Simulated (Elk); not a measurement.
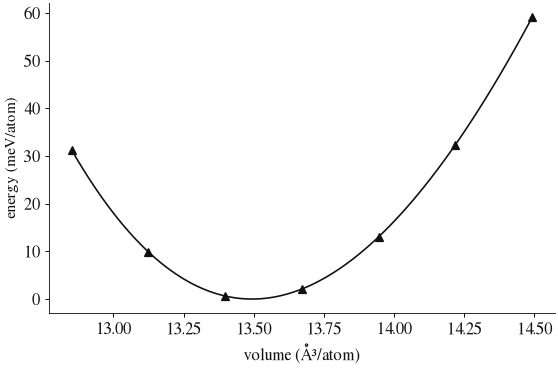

Plotted: energy against volume for Rh, space group Fm-3m (No. 225).

The given structure:
```cif
data_structure
_symmetry_space_group_name_H-M 'P 1'
_symmetry_Int_Tables_number 1
_cell_length_a 2.6840
_cell_length_b 2.6840
_cell_length_c 2.6840
_cell_angle_alpha 60.000
_cell_angle_beta 60.000
_cell_angle_gamma 60.000
_cell_volume 13.67
loop_
_atom_site_label
_atom_site_type_symbol
_atom_site_fract_x
_atom_site_fract_y
_atom_site_fract_z
_atom_site_occupancy
Rh1 Rh 0.00000 0.00000 0.00000 1
```

Calculation (Elk 11.2.3 (patched build)): all-electron LAPW DFT, no spin polarisation; energies at scaled volumes of the given cell, shape and fractions fixed, counted from the fit's minimum, third-order Birch-Murnaghan fit. Level: PBEsol.

- k mesh: 12×12×12
- occupations: Fermi–Dirac
- smearing width: 0.05 eV
- potentials: APW+lo converged
- program settings: rgkmax 10

Question: Give the fitted equation-of-state parameters.

Answer: A third-order Birch–Murnaghan fit gives V0 = 13.49 Å³/atom, B0 = 297 GPa and B′ = 5.1.

Cost: the PBEsol single point behind this took 1.8 min (wall time) on 2 threads of Arm Neoverse V2. The command was `OMP_NUM_THREADS=2 elk`. The host was shared with other jobs.
